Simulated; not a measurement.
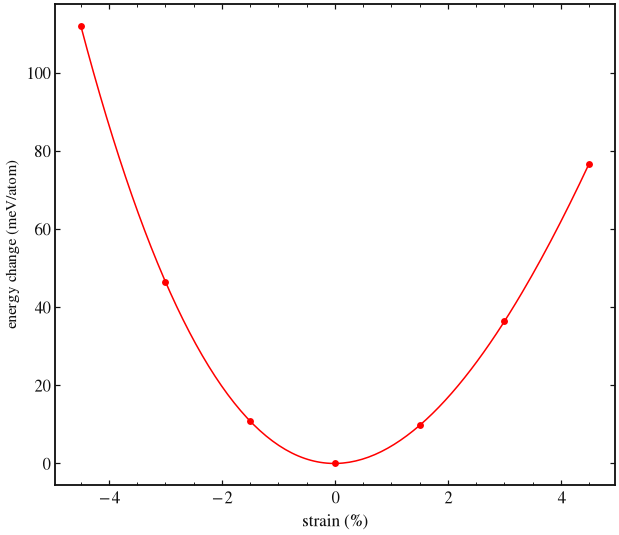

Plotted: energy change against strain.

Method: energy, stress and cell of a relaxed crystal along a series of strains, atoms and what the cell freedom names relaxed within the symmetry; stress is positive in compression; plane waves with PAW datasets, Γ-centred k mesh; energies extrapolated to zero smearing. Level: PBEsol, no spin polarisation.

> For which of these solids was it computed?
A. HfZn₂, Fd-3m (No. 227), 15.8 Å³/atom, strain kind clamped c
B. YSi₂, P6/mmm (No. 191), 18.6 Å³/atom, strain kind biaxial ab
C. Li₃Au, Fm-3m (No. 225), 15.0 Å³/atom, strain kind biaxial ab
D. SrAg₅, P6/mmm (No. 191), 20.8 Å³/atom, strain kind isotropic

D, SrAg₅: energy change from 0 meV/atom to 112 meV/atom. The others give: Li₃Au, energy change from 0.00 meV/atom to 6.75 meV/atom; YSi₂, energy change from 0.00 meV/atom to 24.05 meV/atom; HfZn₂, energy change from 0.00 meV/atom to 21.81 meV/atom.

Timing: 28 timed runs behind this (inputs of 3 to 6 atoms) took 1.8 s to 2.9 min of wall time each (median 23 s), on one thread of various AMD EPYC and Arm Neoverse processors. The hosts were shared, and the program was a development build.
